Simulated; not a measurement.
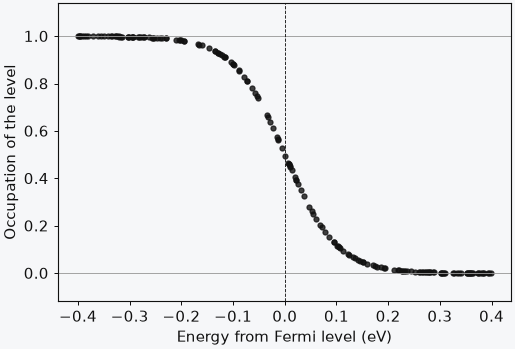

Occupations of the one-electron levels of the k mesh against their energy, from a run on MnB2, space group P6/mmm, 3 atoms in the cell, with the program.

> Which smearing scheme was used (Fermi-Dirac, Gaussian, Methfessel-Paxton or cold), and about what width?

Fermi-Dirac smearing with a width of 0.05 eV. The occupations stay between 0 and 1 and have long exponential tails; the slope at the Fermi level is 1/(4 × width).

Run time: the run behind this (3 atoms in its input) took 61 s (wall time) on one thread of Arm Neoverse V2, with a peak memory of 0.82 GiB. The host was shared, and the program was a development build.
